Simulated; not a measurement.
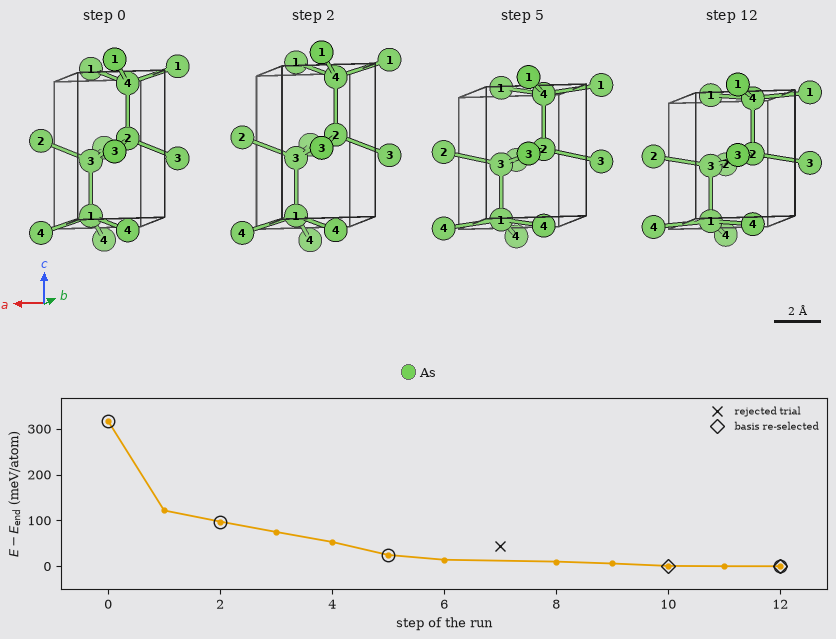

Frames of a relaxation of solid As (a generated structure, set up in P6_3/mmc) (coarse preliminary run), marked on the history of the run. Style: ball-and-stick. Shown: the cell of the calculation, from a free direction.

Case: Ge → As on all its sites, cell and atoms relaxed.

Level of theory: DFT PBEsol, scalar-relativistic, plane waves, PAW. Set-up: plane-wave cutoff 420 eV; k-point mesh 6 × 6 × 4; occupations gaussian; smearing width 0.1 eV; no spin polarisation; cell and atoms relaxed; force threshold 0.05 eV/Å; at most 60 steps.

Describe the path.

The energy falls by 317 meV per atom in 9 accepted moves (12 points after the start). The largest force component goes from 0.33 to 0.0021 eV/Å. Pressure: 15.94 GPa at the start and 0.08 GPa at the end. The line search rejected the trial step at point 7 of the run, counted from 0. At 2 points the geometry stayed and the basis and grid were re-selected for the new cell (energy shift of 5.3 meV per atom at most each time). The largest moves relative to the cell, 0.19 Å, are those of As1, As2, As3 and As4. As2 goes along −c. Cell: a = b 3.975 → 4.551 Å (+14.5 %), c 6.560 → 5.617 Å (−14.4 %). Volume +12.2 %. Some distances before and after: As1–As3 4.105 → 3.145 Å, As1–As4 2.439 → 2.649 Å, As1–As3 (another image) 2.455 → 2.472 Å. Bond angles that change, for instance: As3–As1–As4 109.8° → 97.3°, As4–As1–As4 109.2° → 118.4°. The space group stays P6_3/mmc (No. 194). Energy changes below include the shifts from bases selected anew. From step 0 to 2: volume +20.7 %, energy −220 meV per atom. From step 2 to 5: As atoms move most (0.13 Å), volume −1.2 %, energy −72.9 meV per atom. From step 5 to 12: As atoms move most (0.06 Å), volume −5.9 %, energy −24.7 meV per atom.

```
step  E − E(0), meV/atom  largest force component, eV/Å  pressure, GPa  volume, Å³/atom                      note
   0                0.00                         0.3269          15.94           22.440                          
   1             -195.34                         0.1168           3.70           25.801                          
   2             -219.65                         0.0535           0.64           27.085                          
   3             -242.27                         0.1571          -2.32           28.176                          
   4             -264.11                         0.0507          -3.14           27.935                          
   5             -292.51                         0.1126          -2.35           26.768                          
   6             -303.03                         0.3451           0.09           25.238                          
   7             -273.72                         0.2144           4.68           23.856                  rejected
   8             -307.06                         0.1866          -0.87           24.922                          
   9             -311.19                         0.0059           0.26           24.898                          
  10             -316.47                         0.0056           0.64           24.898  same geometry, new basis
  11             -317.12                         0.0022           0.08           25.183                          
  12             -317.16                         0.0021           0.08           25.183  same geometry, new basis
```

The PBEsol cell relaxation behind this (4 atoms in its input) needed 26 s of wall time on one thread of Intel Xeon 6975P-C (Granite Rapids), with a peak memory of 0.41 GiB. Launch command: `dft run input.yaml --threads 1 --pin off --max-ram 2560MiB --backend cpu --events-out ev --progress --plain --runs-dir out`. The host was shared, and the program was a development build.
